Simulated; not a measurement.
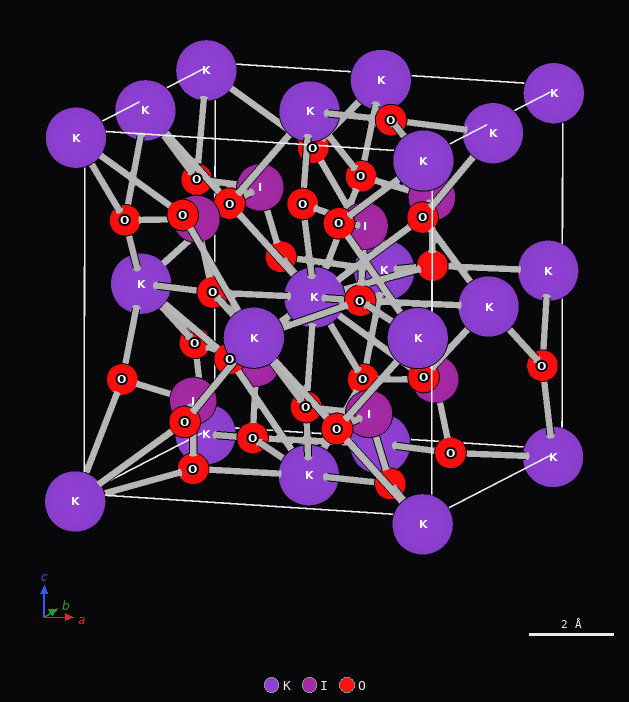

The input geometry (ball-and-stick view of the cell of the calculation, seen slightly off an axis).

**Run report: KIO₃, field-gradient calculation (part 1 of 3)**

- system: KIO₃ (40 atoms in the cell)
- method: DFT, PBE, plane-wave PAW, default files, scalar-relativistic, no spin polarisation

The structure derives from a Materials Project entry.

### Input file
```yaml
crystal:
  lattice:
    - [6.2725742451, 3.6214724289, 5.1658674004]
    - [-6.2725742451, 3.6214724289, 5.1658674004]
    - [0.0, -7.2429448578, 5.1658674004]
  atoms:
    - { symbol: K, position: [0.49160338, 0.98945351, 0.46222663] }
    - { symbol: K, position: [0.98945351, 0.46222663, 0.49160338] }
    - { symbol: K, position: [0.46222663, 0.49160338, 0.98945351] }
    - { symbol: K, position: [0.99038713, 0.49055959, 0.9628838] }
    - { symbol: K, position: [0.49055959, 0.9628838, 0.99038713] }
    - { symbol: K, position: [0.9628838, 0.99038713, 0.49055959] }
    - { symbol: K, position: [0.48123483, 0.48123483, 0.48123483] }
    - { symbol: K, position: [0.98138016, 0.98138016, 0.98138016] }
    - { symbol: I, position: [0.22787836, 0.22787836, 0.22787836] }
    - { symbol: I, position: [0.72667491, 0.72667491, 0.72667491] }
    - { symbol: I, position: [0.22140914, 0.72986246, 0.23881547] }
    - { symbol: I, position: [0.72986246, 0.23881547, 0.22140914] }
    - { symbol: I, position: [0.23881547, 0.22140914, 0.72986246] }
    - { symbol: I, position: [0.22806061, 0.73970574, 0.72015707] }
    - { symbol: I, position: [0.73970574, 0.72015707, 0.22806061] }
    - { symbol: I, position: [0.72015707, 0.22806061, 0.73970574] }
    - { symbol: O, position: [0.02606389, 0.77888731, 0.27271788] }
    - { symbol: O, position: [0.77888731, 0.27271788, 0.02606389] }
    - { symbol: O, position: [0.27271788, 0.02606389, 0.77888731] }
    - { symbol: O, position: [0.27309814, 0.77931371, 0.52492602] }
    - { symbol: O, position: [0.77931371, 0.52492602, 0.27309814] }
    - { symbol: O, position: [0.52492602, 0.27309814, 0.77931371] }
    - { symbol: O, position: [0.21697209, 0.71428266, 0.03493543] }
    - { symbol: O, position: [0.71428266, 0.03493543, 0.21697209] }
    - { symbol: O, position: [0.03493543, 0.21697209, 0.71428266] }
    - { symbol: O, position: [0.21627797, 0.53575271, 0.71225744] }
    - { symbol: O, position: [0.53575271, 0.71225744, 0.21627797] }
    - { symbol: O, position: [0.71225744, 0.21627797, 0.53575271] }
    - { symbol: O, position: [0.21919324, 0.53109281, 0.28665679] }
    - { symbol: O, position: [0.53109281, 0.28665679, 0.21919324] }
    - { symbol: O, position: [0.28665679, 0.21919324, 0.53109281] }
    - { symbol: O, position: [0.02846009, 0.78368687, 0.72130461] }
    - { symbol: O, position: [0.78368687, 0.72130461, 0.02846009] }
    - { symbol: O, position: [0.72130461, 0.02846009, 0.78368687] }
    - { symbol: O, position: [0.710564, 0.7743653, 0.52872185] }
    - { symbol: O, position: [0.7743653, 0.52872185, 0.710564] }
    - { symbol: O, position: [0.52872185, 0.710564, 0.7743653] }
    - { symbol: O, position: [0.20960491, 0.27765577, 0.03068472] }
    - { symbol: O, position: [0.27765577, 0.03068472, 0.20960491] }
    - { symbol: O, position: [0.03068472, 0.20960491, 0.27765577] }
kpoints:
  mp_grid: { grid: [3, 3, 3] }
scf:
  occupations: { method: fermi_dirac, width: 0.02 }
hamiltonian:
  xc: pbe
  pseudopotentials: { kind: paw }
output:
  forces: true
  stress: true
  populations: true
  efg:
    quadrupole_moments_barn: { K: 0.0603, I: -0.68822, O: -0.02558 }
    contact_densities: true
```

Run as:
```bash
dft run input.yaml --threads 1 --pin off --max-ram 3072MiB --backend cpu --events-out ev --progress --plain --runs-dir out
```

### What the program printed
```
I: output.efg is read without spin–orbit coupling, which moves field gradients at and beside such atoms by some per cent and up to a factor of two; PAW files take it under magnetization.noncollinear and magnetization.spin_orbit
Engine: dft, aarch64-unknown-linux-gnu
Pseudopotentials: kind: paw
Pseudopotential: K, paw, valence charge 9, recommended cutoff 420 eV (normal), K.paw
Pseudopotential: I, paw, valence charge 17, recommended cutoff 420 eV (normal), I.paw
Pseudopotential: O, paw, valence charge 6, recommended cutoff 420 eV (normal), O.paw
Functional definition: PBE
  parameter kappa = 0.804
  parameter beta = 0.06672455060314922
  exchange = pbe_x(kappa = kappa, mu = beta*pi^2/3)
  correlation = pbe_c(beta = beta)
Crystal: 40 atoms, lattice volume = 704.086 Å³
Basis set: ecut = 420 eV, 13745 PW (Γ), exchange–correlation on 120×120×120 points (8 copies of the dense FFT grid, shifted against one another)
Bands: 216, of which v1, the nominal top of the filled ones, is band 176 counted from 1 (175 counted from 0)
Symmetry: 3 space group operations
Space group: R3 (ITA 146), of the structure as read, at distance tolerance 8.9e-5 Å
k-points: 6 of 27 (time reversal used)
Non-local potential: K, projectors of the file, l = 0: 3, l = 1: 2, l = 2: 2
Non-local potential: I, projectors of the file, l = 0: 2, l = 1: 2, l = 2: 2, l = 3: 2
Non-local potential: O, projectors of the file, l = 0: 2, l = 1: 2, l = 2: 1
PAW form: soft (Blöchl's): semilocal exchange-correlation on the pseudo side does not see the compensation charge
PAW one-centre angular grid: K, 110 points (default); XC on 64 Gauss nodes
PAW one-centre angular grid: I, 590 points (default); XC on 64 Gauss nodes
PAW one-centre angular grid: O, 110 points (default); XC on 64 Gauss nodes
Initial density: superposition of atomic densities (neutral atoms: chi_scale 0, normalization atom), corrected by the library's trained network
Initial wavefunctions: pseudopotential atomic-orbital guess
Functional: x = pbe(κ = 0.804, μ = 0.2195149727645171), c = pbe(β = 0.06672455060314922)
SCF iter   1: F=—  HF=-86001.147690 eV  |F-HF|=—  |Δ(HF+E_count)|=         —  Δρ=2.77e-3  dr2=3.76e-2  ethr=1.77e-3  ⟨swp⟩=6.0  Hψ=5981  notcnv=0  defer=105
preconditioner: auto → Resta (q_TF=auto, 2.431 Å⁻¹)  ε∞=3.5  [insulator: Δε(μ)=2.990 eV  Ē_g=14.051 eV  σ=0.020 eV  W_gap=1.00  n_scr=170 (ndim 8)  ℏωp=22.4 eV  f_vac=0.092  D(μ)=0.00/eV (n_scr^D=0)  ε∞_Penn≈3.5]
SCF iter   2: F=—  HF=-86001.142163 eV  |F-HF|=—  |Δ(HF+E_count)|=   5.53e-3  Δρ=1.60e-3  dr2=8.34e-3  ethr=1.07e-5  ⟨swp⟩=3.0  Hψ=2610  notcnv=0  defer=207
SCF iter   3: F=—  HF=-86001.144074 eV  |F-HF|=—  |Δ(HF+E_count)|=   1.91e-3  Δρ=7.35e-4  dr2=3.14e-3  ethr=2.37e-6  ⟨swp⟩=2.2  Hψ=1848  notcnv=0  defer=207
SCF iter   4: F=—  HF=-86001.144964 eV  |F-HF|=—  |Δ(HF+E_count)|=   8.90e-4  Δρ=1.58e-4  dr2=1.77e-4  ethr=8.93e-7  ⟨swp⟩=2.0  Hψ=1531  notcnv=0  defer=207
SCF iter   5: F=—  HF=-86001.145052 eV  |F-HF|=—  |Δ(HF+E_count)|=   8.84e-5  Δρ=6.05e-5  dr2=3.03e-5  ethr=5.04e-8  ⟨swp⟩=2.0  Hψ=1798  notcnv=0  defer=207
SCF iter   6: F=—  HF=-86001.144607 eV  |F-HF|=—  |Δ(HF+E_count)|=   4.45e-4  Δρ=1.95e-5  dr2=2.61e-6  ethr=8.61e-9  ⟨swp⟩=2.0  Hψ=1857  notcnv=0  defer=207
SCF iter   7: F=—  HF=-86001.144609 eV  |F-HF|=—  |Δ(HF+E_count)|=   2.23e-6  Δρ=1.90e-5  dr2=2.26e-6  ethr=7.40e-10  ⟨swp⟩=2.0  Hψ=1857  notcnv=0  defer=207
SCF iter   8: F=-86001.144609 eV  HF=-86001.144609 eV  |F-HF|=2.25e-8  |Δ(HF+E_count)|=   3.33e-7  Δρ=4.29e-6  dr2=9.66e-8  ethr=2.84e-11  ⟨swp⟩=17.0  Hψ=9483  notcnv=0
SCF 1 converged in 8 iterations: F = -86001.144609 eV  dr2 = 9.66e-8
  greatest PAW one-centre occupation: 0.999 electrons in one spin orbital (limit 2), on the I atom at site 14 (counted from 0), in its partial waves of l = 2
```

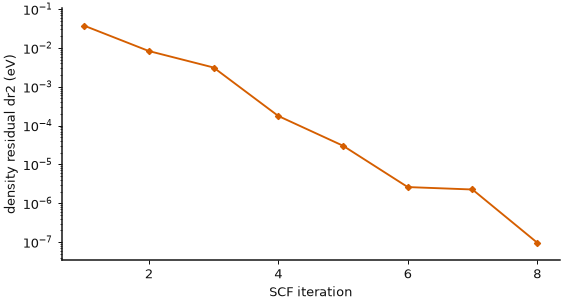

Convergence of the self-consistent field: density residual dr2 against the SCF iteration. The residual falls at every step.

```
SCF converged after 8 iterations
Free energy (F): -86001.144609 eV
Harris-Foulkes:  -86001.144609 eV  (|F-HF|=2.25e-8)
Internal energy: -86001.144609 eV  (E = F + TS)
E sigma→0 (E₀):  -86001.144609 eV
Fermi energy:    6.703535 eV
--- Per-component energies (eV) ---
  E_band       = -4307.908577
  E_kinetic    = 7776.310225
  E_local      = -31117.871638  (includes V_loc(G=0)·N_el)
  E_nonlocal   = 524.816706
  E_hartree    = 13762.781806
  E_xc         = -3886.065521
  E_vxc        = -4619.547902  (∫ρ·V_xc dr)
  E_paw        = -48567.153752  (= ΣΔE_a)
  E_vpaw       = -4397.237475  (= ΣTr[D̂ρ^β])
  E_aug_tail   = 0.058935  (compensation charges beyond the density's cutoff)
  E_ewald      = -24494.021370
  E_smearing   = -0.000000  (= −TS)
  E_closure    = -0.000000  (closes the sum)
  Σ components = -86001.144609   (vs F -86001.144609, Δ=0.00e0)
--- Forces (eV/Å), atoms counted from 1 ---
  atom   1  K      0.00002543    -0.01186818    -0.00242505
  atom   2  K     -0.01029086     0.00591207    -0.00242505
  atom   3  K      0.01026543     0.00595611    -0.00242505
  atom   4  K      0.00612191    -0.01303766    -0.00299705
  atom   5  K     -0.01435190     0.00121710    -0.00299705
  atom   6  K      0.00822999     0.01182056    -0.00299705
  atom   7  K      0.00000000     0.00000000     0.00638480
  atom   8  K      0.00000000     0.00000000     0.01853547
  atom   9  I      0.00000000    -0.00000000     0.88344611
  atom  10  I      0.00000000    -0.00000000     0.87907443
  atom  11  I      0.05969505     0.12336357     0.82960781
  atom  12  I      0.07698847    -0.11337921     0.82960781
  atom  13  I     -0.13668351    -0.00998436     0.82960781
  atom  14  I      0.10573270    -0.11426285     0.89505371
  atom  15  I     -0.15182088    -0.03443578     0.89505371
  atom  16  I      0.04608818     0.14869863     0.89505371
  atom  17  O     -0.65319785    -0.32320791    -0.17352150
  atom  18  O      0.04669266     0.72728989    -0.17352150
  atom  19  O      0.60650519    -0.40408197    -0.17352150
  atom  20  O      0.03187235     0.72166160    -0.16110470
  atom  21  O      0.60904111    -0.38843306    -0.16110470
  atom  22  O     -0.64091345    -0.33322854    -0.16110470
  atom  23  O      0.03917884     0.59928366    -0.41620110
  atom  24  O      0.49940545    -0.33357170    -0.41620110
  atom  25  O     -0.53858429    -0.26571195    -0.41620110
  atom  26  O      0.50962528    -0.31805391    -0.42000561
  atom  27  O     -0.53025541    -0.28232148    -0.42000561
  atom  28  O      0.02063013     0.60037539    -0.42000561
  atom  29  O      0.53058651    -0.43009217    -0.27209691
  atom  30  O     -0.63776399    -0.24445531    -0.27209691
  atom  31  O      0.10717749     0.67454748    -0.27209691
  atom  32  O     -0.64881560    -0.26832972    -0.28466009
  atom  33  O      0.09202745     0.69605565    -0.28466009
  atom  34  O      0.55678815    -0.42772594    -0.28466009
  atom  35  O     -0.17342347     0.66402467    -0.29474892
  atom  36  O      0.66177397    -0.18182321    -0.29474892
  atom  37  O     -0.48835050    -0.48220147    -0.29474892
  atom  38  O     -0.18742058     0.65934378    -0.29267202
  atom  39  O      0.66471875    -0.16736091    -0.29267202
  atom  40  O     -0.47729818    -0.49198287    -0.29267202
  max |Σ_I F_I| component: 1.27e-4 eV/Å
--- Stress (GPa, compression-positive) ---
        4.472842       0.000000       0.000000
       -0.000000       4.472842      -0.000000
        0.000000       0.000000       3.332361
  P = ⅓ Tr σ = 4.0927 GPa (40.927 kbar)
--- PAW observables at the nuclei: V_zz in 10²¹ V/m², potentials from the cell's mean, atoms counted from 1 ---
  atom   1  K  V_zz =    +1.809209   η = 0.4547   by run symmetry: allowed   C_q = +2.6379 MHz
            electrostatic potential = -2066.727015 V   contact ρ = 34766.686611 e/Å³
  atom   2  K  V_zz =    +1.809209   η = 0.4547   by run symmetry: allowed   C_q = +2.6379 MHz
            electrostatic potential = -2066.727015 V   contact ρ = 34766.686611 e/Å³
  atom   3  K  V_zz =    +1.809209   η = 0.4547   by run symmetry: allowed   C_q = +2.6379 MHz
            electrostatic potential = -2066.727015 V   contact ρ = 34766.686611 e/Å³
  atom   4  K  V_zz =    +1.777716   η = 0.3713   by run symmetry: allowed   C_q = +2.5920 MHz
            electrostatic potential = -2066.706542 V   contact ρ = 34766.670721 e/Å³
  atom   5  K  V_zz =    +1.777716   η = 0.3713   by run symmetry: allowed   C_q = +2.5920 MHz
            electrostatic potential = -2066.706542 V   contact ρ = 34766.670721 e/Å³
  atom   6  K  V_zz =    +1.777716   η = 0.3713   by run symmetry: allowed   C_q = +2.5920 MHz
            electrostatic potential = -2066.706542 V   contact ρ = 34766.670721 e/Å³
  atom   7  K  V_zz =    +0.037785   η = 0.0000   by run symmetry: allowed   C_q = +0.0551 MHz
            electrostatic potential = -2066.396176 V   contact ρ = 34766.437124 e/Å³
  atom   8  K  V_zz =    +0.038744   η = 0.0000   by run symmetry: allowed   C_q = +0.0565 MHz
            electrostatic potential = -2066.423081 V   contact ρ = 34766.438552 e/Å³
  atom   9  I  V_zz =   -49.849160   η = 0.0000   by run symmetry: allowed   C_q = +829.5441 MHz
            electrostatic potential = -8883.481863 V   contact ρ = 1603994.569804 e/Å³
  atom  10  I  V_zz =   -49.769481   η = 0.0000   by run symmetry: allowed   C_q = +828.2182 MHz
            electrostatic potential = -8883.480330 V   contact ρ = 1603996.231589 e/Å³
  atom  11  I  V_zz =   -50.341874   η = 0.0214   by run symmetry: allowed   C_q = +837.7434 MHz
            electrostatic potential = -8883.507621 V   contact ρ = 1603996.504829 e/Å³
  atom  12  I  V_zz =   -50.341874   η = 0.0214   by run symmetry: allowed   C_q = +837.7434 MHz
            electrostatic potential = -8883.507621 V   contact ρ = 1603996.504822 e/Å³
  atom  13  I  V_zz =   -50.341874   η = 0.0214   by run symmetry: allowed   C_q = +837.7434 MHz
            electrostatic potential = -8883.507621 V   contact ρ = 1603996.504821 e/Å³
  atom  14  I  V_zz =   -50.288652   η = 0.0188   by run symmetry: allowed   C_q = +836.8578 MHz
            electrostatic potential = -8883.498179 V   contact ρ = 1603996.792922 e/Å³
  atom  15  I  V_zz =   -50.288652   η = 0.0188   by run symmetry: allowed   C_q = +836.8578 MHz
            electrostatic potential = -8883.498179 V   contact ρ = 1603996.792925 e/Å³
  atom  16  I  V_zz =   -50.288652   η = 0.0188   by run symmetry: allowed   C_q = +836.8578 MHz
            electrostatic potential = -8883.498179 V   contact ρ = 1603996.792931 e/Å³
  atom  17  O  V_zz =   +13.641925   η = 0.0450   by run symmetry: allowed   C_q = -8.4378 MHz
            electrostatic potential = -621.640502 V   contact ρ = 2160.214763 e/Å³
  atom  18  O  V_zz =   +13.641925   η = 0.0450   by run symmetry: allowed   C_q = -8.4378 MHz
            electrostatic potential = -621.640502 V   contact ρ = 2160.214763 e/Å³
  atom  19  O  V_zz =   +13.641925   η = 0.0450   by run symmetry: allowed   C_q = -8.4378 MHz
            electrostatic potential = -621.640502 V   contact ρ = 2160.214763 e/Å³
  atom  20  O  V_zz =   +13.611801   η = 0.0456   by run symmetry: allowed   C_q = -8.4192 MHz
            electrostatic potential = -621.625699 V   contact ρ = 2160.220662 e/Å³
  atom  21  O  V_zz =   +13.611801   η = 0.0456   by run symmetry: allowed   C_q = -8.4192 MHz
            electrostatic potential = -621.625699 V   contact ρ = 2160.220662 e/Å³
  atom  22  O  V_zz =   +13.611801   η = 0.0456   by run symmetry: allowed   C_q = -8.4192 MHz
            electrostatic potential = -621.625699 V   contact ρ = 2160.220662 e/Å³
  atom  23  O  V_zz =   +13.128099   η = 0.0852   by run symmetry: allowed   C_q = -8.1200 MHz
            electrostatic potential = -621.675152 V   contact ρ = 2160.116438 e/Å³
  atom  24  O  V_zz =   +13.128099   η = 0.0852   by run symmetry: allowed   C_q = -8.1200 MHz
            electrostatic potential = -621.675152 V   contact ρ = 2160.116438 e/Å³
  atom  25  O  V_zz =   +13.128099   η = 0.0852   by run symmetry: allowed   C_q = -8.1200 MHz
            electrostatic potential = -621.675152 V   contact ρ = 2160.116438 e/Å³
  atom  26  O  V_zz =   +13.120314   η = 0.0947   by run symmetry: allowed   C_q = -8.1152 MHz
            electrostatic potential = -621.660977 V   contact ρ = 2160.125712 e/Å³
  atom  27  O  V_zz =   +13.120314   η = 0.0947   by run symmetry: allowed   C_q = -8.1152 MHz
            electrostatic potential = -621.660977 V   contact ρ = 2160.125712 e/Å³
  atom  28  O  V_zz =   +13.120314   η = 0.0947   by run symmetry: allowed   C_q = -8.1152 MHz
            electrostatic potential = -621.660977 V   contact ρ = 2160.125712 e/Å³
  atom  29  O  V_zz =   +13.458520   η = 0.0783   by run symmetry: allowed   C_q = -8.3244 MHz
            electrostatic potential = -621.666872 V   contact ρ = 2160.146916 e/Å³
  atom  30  O  V_zz =   +13.458520   η = 0.0783   by run symmetry: allowed   C_q = -8.3244 MHz
            electrostatic potential = -621.666872 V   contact ρ = 2160.146916 e/Å³
  atom  31  O  V_zz =   +13.458520   η = 0.0783   by run symmetry: allowed   C_q = -8.3244 MHz
            electrostatic potential = -621.666872 V   contact ρ = 2160.146916 e/Å³
  atom  32  O  V_zz =   +13.407198   η = 0.0738   by run symmetry: allowed   C_q = -8.2926 MHz
            electrostatic potential = -621.647851 V   contact ρ = 2160.151994 e/Å³
  atom  33  O  V_zz =   +13.407198   η = 0.0738   by run symmetry: allowed   C_q = -8.2926 MHz
            electrostatic potential = -621.647851 V   contact ρ = 2160.151994 e/Å³
  atom  34  O  V_zz =   +13.407198   η = 0.0738   by run symmetry: allowed   C_q = -8.2926 MHz
            electrostatic potential = -621.647851 V   contact ρ = 2160.151994 e/Å³
  atom  35  O  V_zz =   +13.281234   η = 0.0488   by run symmetry: allowed   C_q = -8.2147 MHz
            electrostatic potential = -621.618511 V   contact ρ = 2160.186858 e/Å³
  atom  36  O  V_zz =   +13.281234   η = 0.0488   by run symmetry: allowed   C_q = -8.2147 MHz
            electrostatic potential = -621.618511 V   contact ρ = 2160.186858 e/Å³
  atom  37  O  V_zz =   +13.281234   η = 0.0488   by run symmetry: allowed   C_q = -8.2147 MHz
            electrostatic potential = -621.618511 V   contact ρ = 2160.186858 e/Å³
  atom  38  O  V_zz =   +13.327625   η = 0.0472   by run symmetry: allowed   C_q = -8.2434 MHz
            electrostatic potential = -621.627837 V   contact ρ = 2160.183151 e/Å³
  atom  39  O  V_zz =   +13.327625   η = 0.0472   by run symmetry: allowed   C_q = -8.2434 MHz
            electrostatic potential = -621.627837 V   contact ρ = 2160.183151 e/Å³
  atom  40  O  V_zz =   +13.327625   η = 0.0472   by run symmetry: allowed   C_q = -8.2434 MHz
            electrostatic potential = -621.627837 V   contact ρ = 2160.183151 e/Å³
--- Band table (eV; the first three rows and the last of 6) ---
```

Time and hardware: the run behind this (40 atoms in its input) took 3.9 min on one thread of Arm Neoverse V2. The host was shared, and the program was a development build.
